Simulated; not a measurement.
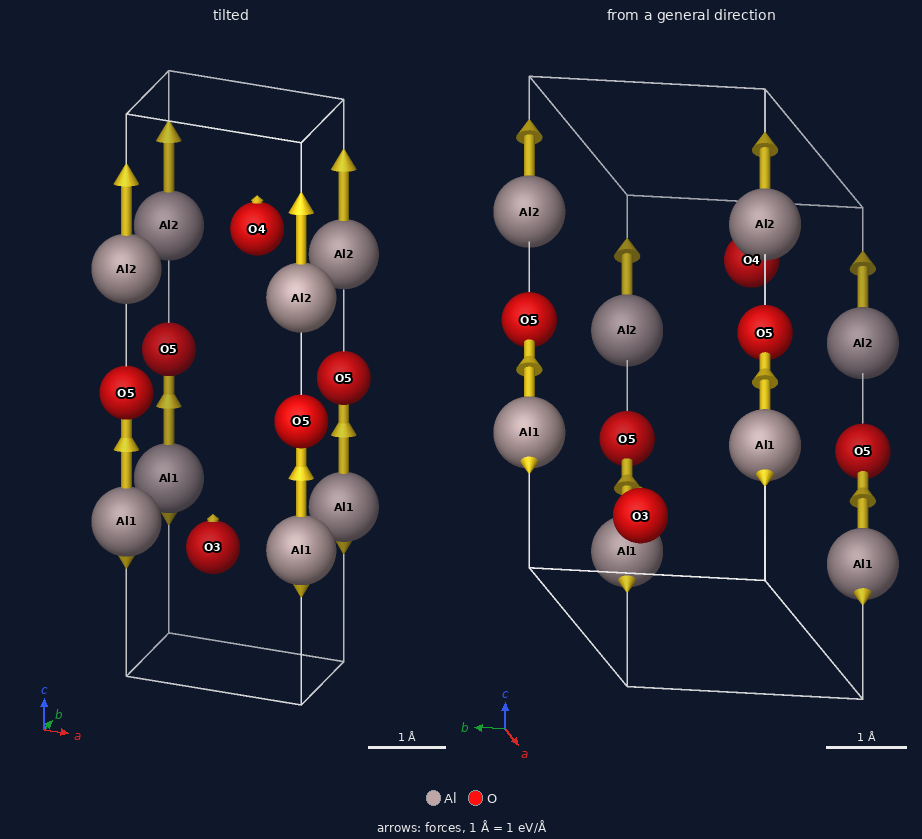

Shown here is a spheres-only view of the crystal, taken slightly off an axis and from a general direction. The simulation cell is drawn as a box. The arrows are the computed forces on the atoms.

System: Al₂O₃. Calculation details: unnamed code, DFT PBE+D3(BJ), scalar-relativistic, plane waves, PAW; plane-wave cutoff 420 eV, the zone sampled with 12×12×4 points, Gaussian smearing of 0.05 eV, no spin polarisation.

> Could this be the end point of a relaxation?

No. The atoms still feel forces of up to about 2 eV/Å, far above a usual threshold of 0.01 to 0.03 eV/Å.

> Which atom is pushed hardest?

O5, about 2 eV/Å.

Provenance: a structure listed in the Materials Project. The cell was then strained or its atoms displaced on purpose. A calculation with the program used it as input.

Cost: the PBE+D3(BJ) single point behind this (5 atoms in its input) took 5.6 s (wall time) on one thread of Arm Neoverse V2, with a peak memory of 0.34 GiB. The host was shared, and the program was a development build.
